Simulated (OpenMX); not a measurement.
# A series of single points on Sc2C

System: Sc2C (P-3m1, 3 atoms in the cell).
Method: Kohn-Sham DFT of a periodic cell, PBE, OpenMX 2013 PBE set, no spin polarisation (OpenMX 3.8.5).

The 7 runs differ only in the geometry, by an even scaling of the cell at fixed fractional positions. The structure derives from a Materials Project entry.

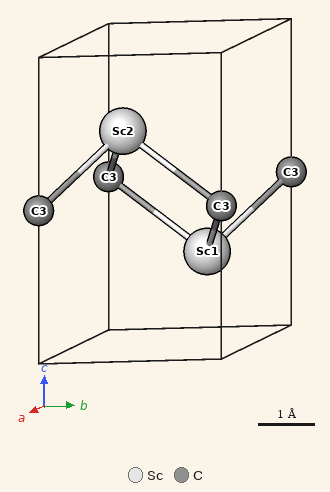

Figure 1. The structure of run 4 (ball-and-stick view of the cell of the calculation, seen slightly off an axis; atoms are numbered from 1 in the order of the input). An atom can appear more than once, as a periodic image.

**Input of run 4**
```
System.CurrrentDirectory             ./
System.Name                          Sc2C
DATA.PATH                            ./DFT_DATA13
level.of.stdout                      1
level.of.fileout                     0
Species.Number                       2
<Definition.of.Atomic.Species
  Sc  Sc7.0-s3p2d2           Sc_PBE13
  C   C6.0-s2p2d1            C_PBE13
Definition.of.Atomic.Species>

Atoms.Number                         3
Atoms.SpeciesAndCoordinates.Unit     FRAC
<Atoms.SpeciesAndCoordinates
    1  Sc    0.3333333333    0.6666666667    0.2824363300   5.500  5.500
    2  Sc    0.6666666667    0.3333333333    0.7175636700   5.500  5.500
    3  C     0.0000000000    0.0000000000    0.5000000000   2.000  2.000
Atoms.SpeciesAndCoordinates>

Atoms.UnitVectors.Unit               Ang
<Atoms.UnitVectors
     3.3328371529    0.0000000000    0.0000000000
    -1.6664185764    2.8863216411    0.0000000000
     0.0000000000    0.0000000000    5.6498681600
Atoms.UnitVectors>

scf.XcType                           GGA-PBE
scf.SpinPolarization                 off
scf.ElectronicTemperature            580.226
scf.energycutoff                     400.0
scf.maxIter                          100
scf.EigenvalueSolver                 band
scf.Kgrid                            9 9 5
scf.Mixing.Type                      rmm-diisk
scf.Init.Mixing.Weight               0.05
scf.Min.Mixing.Weight                0.001
scf.Max.Mixing.Weight                0.3
scf.Mixing.History                   25
scf.Mixing.StartPulay                8
scf.criterion                        1.0e-8
scf.stress.tensor                    on
MD.Type                              nomd
```

Command:
```bash
openmx Sc2C.dat -nt 1 > Sc2C.std
```

Lattice vectors (Å) and fractional positions of run 4:
```
   3.332837    0.000000    0.000000
  -1.666419    2.886322    0.000000
   0.000000    0.000000    5.649868
Sc  0.333333  0.666667  0.282436
Sc  0.666667  0.333333  0.717564
C   0.000000  0.000000  0.500000
```

Run 2 has the same physical settings and fractional positions; its lattice vectors (Å) are:
```
   3.287793    0.000000    0.000000
  -1.643897    2.847313    0.000000
   0.000000    0.000000    5.573509
```

**Results, with one run withheld**

| run | volume per atom (Å³) | free energy per atom, from the lowest run given (meV) |
| --- | --- | --- |
| 1 | 17.030 | 20.01 |
| 2 | 17.392 | ? |
| 3 | 17.754 | 1.33 |
| 4 | 18.117 | 0.00 |
| 5 | 18.479 | 3.44 |
| 6 | 18.841 | 11.08 |
| 7 | 19.204 | 22.60 |

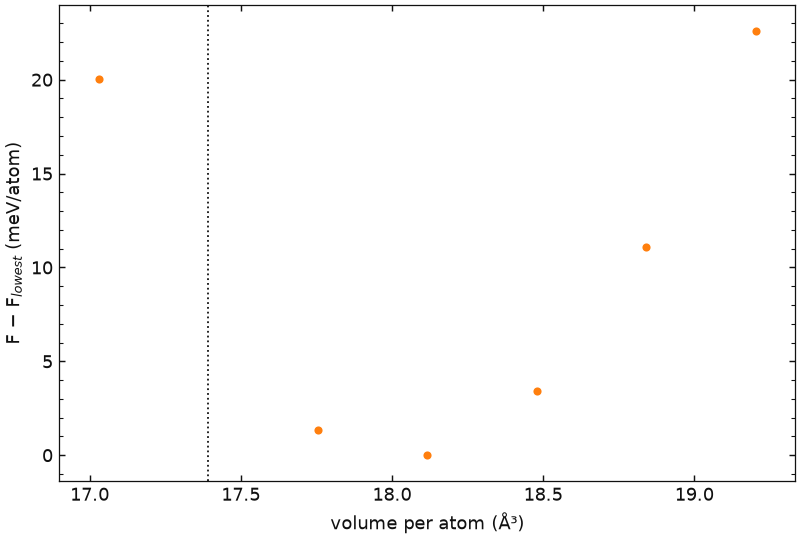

Figure 2. Free energy per atom of the runs given; the dotted line marks run 2.

What should run 2 give?

A cubic polynomial in V^(−2/3) (the Birch–Murnaghan form), fitted to the 6 runs given, misses them by at most 0.02 meV per atom. With x = V^(−2/3) − 0.14445 Å⁻², it reads F = 0.50047 − 1247.5 x + 6.3317e+05 x² − 29233 x³ (meV per atom). At run 2 it gives 7.80 meV per atom, and the run itself gives 7.81. The fit has its minimum at 18.030 Å³ per atom, where V d²F/dV² gives 106 GPa. Cell shape and fractional positions are held, so this is the stiffness under even scaling; the relaxed bulk modulus wasn't computed.

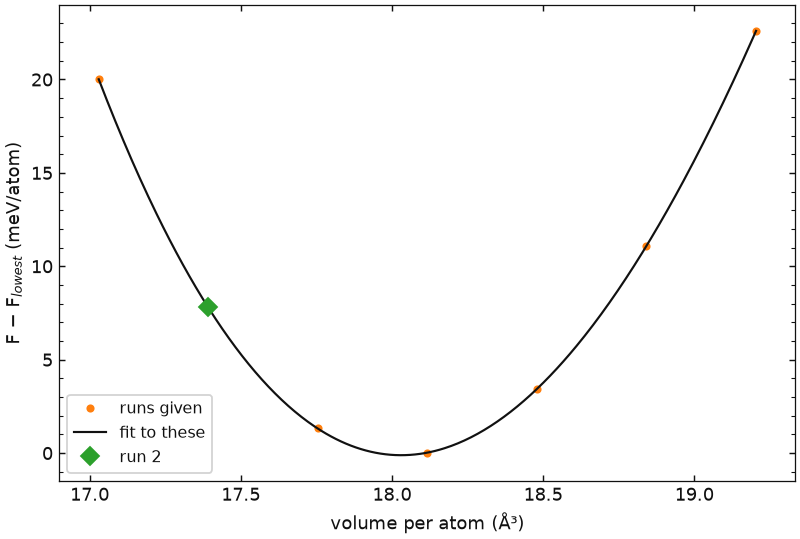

Figure 3. The fit and the withheld run.

**Some lines of the output (run 2)**
```
[...]
  Cell_Volume =    352.099066452066 (Bohr^3)
        Total energy (Hartree) at MD = 1
   kloop=0
   kloop=1
   kloop=202
```

Notes: With a small basis of atomic orbitals these values can differ much from converged plane-wave results.

Timing: 7 timed runs behind this (PBE single point; inputs of 3 atoms) needed 1.7 to 2.2 min of wall time each (median 2 min), on one thread of Intel Xeon 6975P-C (Granite Rapids). The hosts were shared with other jobs.
